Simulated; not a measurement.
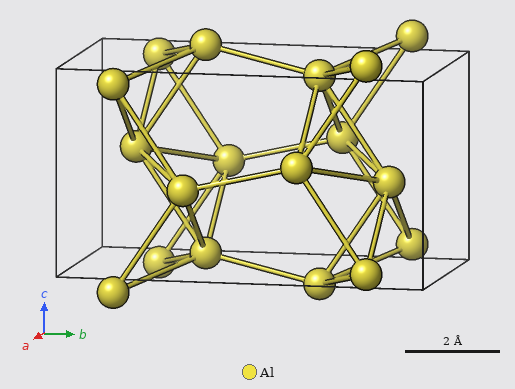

Structure drawing (ball-and-stick), viewed slightly off an axis. The frame is the conventional unit cell; atoms at its boundary are shown with their periodic copies.

Edges and angles: a = 4.386 Å, b = 8.074 Å, c = 4.521 Å, α = 90.00°, β = 90.00°, γ = 90.00°.

Question: Determine the atoms per cell.

Answer: 8 (aluminium), counting shared atoms by their share.

Question: Identify the Bravais lattice.

Answer: Base-centred orthorhombic.

Question: What is the Hermann-Mauguin symbol of the space group?

Answer: Cmce (No. 64), with Al on 8f.

Origin of the cell: a structure listed in the Materials Project, with elements exchanged, so it need not be a known form of the compound. What is shown is the relaxed result from DFT PBEsol, scalar-relativistic, plane waves, PAW.

Cost: the PBEsol cell relaxation behind this (4 atoms in its input) took 52 s (wall time) on one thread of Intel Xeon 6975P-C (Granite Rapids), with a peak memory of 0.6 GiB. The host was shared, so the time is rough. The program was a development build.
